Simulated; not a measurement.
Here is a crystal structure:

```yaml
crystal:
  lattice:
    - [5.13654, 0.00000, 0.00000]
    - [-2.56827, 4.44837, 0.00000]
    - [0.00000, 0.00000, 14.07623]
  atoms:
    - { symbol: Li, position: [0.00000, 0.00000, 0.28384] }
    - { symbol: Li, position: [0.66667, 0.33333, 0.11717] }
    - { symbol: Ta, position: [0.66667, 0.33333, 0.33317] }
    - { symbol: Ta, position: [0.33333, 0.66667, 0.16650] }
    - { symbol: O, position: [0.62684, 0.00953, 0.23484] }
    - { symbol: O, position: [0.29351, 0.95065, 0.06818] }
    - { symbol: O, position: [0.65713, 0.70649, 0.06818] }
    - { symbol: O, position: [0.04935, 0.34287, 0.06818] }
    - { symbol: O, position: [0.99047, 0.61731, 0.23484] }
    - { symbol: O, position: [0.38269, 0.37316, 0.23484] }
    - { symbol: Li, position: [0.66667, 0.33333, 0.61717] }
    - { symbol: Li, position: [0.33333, 0.66667, 0.45050] }
    - { symbol: Ta, position: [0.33333, 0.66667, 0.66650] }
    - { symbol: Ta, position: [0.00000, 0.00000, 0.49984] }
    - { symbol: O, position: [0.29351, 0.34287, 0.56818] }
    - { symbol: O, position: [0.96018, 0.28398, 0.40151] }
    - { symbol: O, position: [0.32380, 0.03982, 0.40151] }
    - { symbol: O, position: [0.71602, 0.67620, 0.40151] }
    - { symbol: O, position: [0.65713, 0.95065, 0.56818] }
    - { symbol: O, position: [0.04935, 0.70649, 0.56818] }
    - { symbol: Li, position: [0.33333, 0.66667, 0.95050] }
    - { symbol: Li, position: [0.00000, 0.00000, 0.78384] }
    - { symbol: Ta, position: [0.00000, 0.00000, 0.99984] }
    - { symbol: Ta, position: [0.66667, 0.33333, 0.83317] }
    - { symbol: O, position: [0.96018, 0.67620, 0.90151] }
    - { symbol: O, position: [0.62684, 0.61731, 0.73484] }
    - { symbol: O, position: [0.99047, 0.37316, 0.73484] }
    - { symbol: O, position: [0.38269, 0.00953, 0.73484] }
    - { symbol: O, position: [0.32380, 0.28398, 0.90151] }
    - { symbol: O, position: [0.71602, 0.03982, 0.90151] }
```

> Characterise the structure given above.

The compound is LiTaO$_{3}$. Its lattice is rhombohedral (trigonal R), its space group R3c (No. 161). Cell content 6 Li, 6 Ta, 18 O; Z = 6. Around each Li lie six O at 2.06 to 2.28 Å. The Ta atoms are each bonded to six O in a distorted octahedral arrangement at 1.91 to 2.09 Å. Around each O lie two Li and two Ta (2.06 to 2.28 Å to Li, 1.91 to 2.09 Å to Ta). The bonds build a three-dimensional framework.

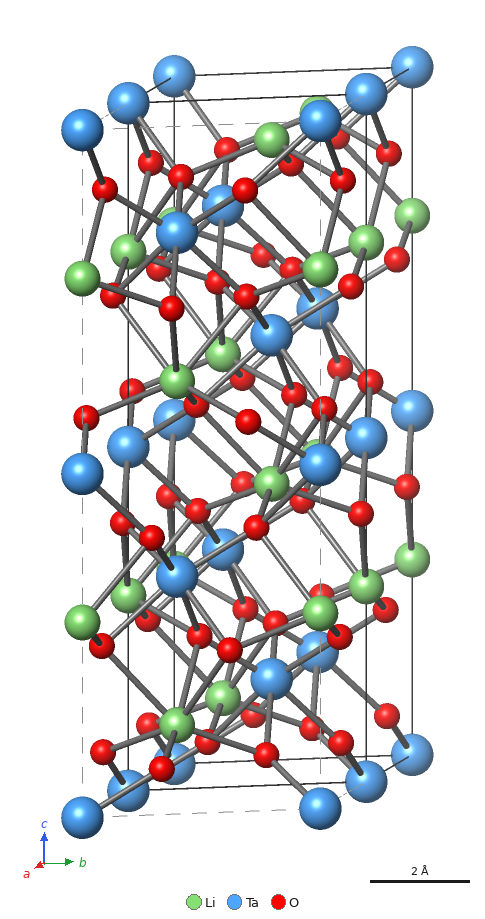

View slightly off an axis, drawn as a ball-and-stick model. The structure is repeated 2×1×1 times; solid lines mark one conventional unit cell.

The model was built from a structure listed in the Materials Project. The cell was then strained or its atoms displaced on purpose. An electronic-structure calculation with the program was run on it.

The PBE single point behind this (10 atoms in its input) took 5.6 s on 2 threads of AMD EPYC 7R13 (Zen 3), with a peak memory of 0.62 GiB. Command: `dft run input.yaml --threads 2 --pin off --max-ram 20275MiB --backend cpu --events-out ev --progress --plain --runs-dir out`. The host was shared, so the time is rough. The program was a development build.
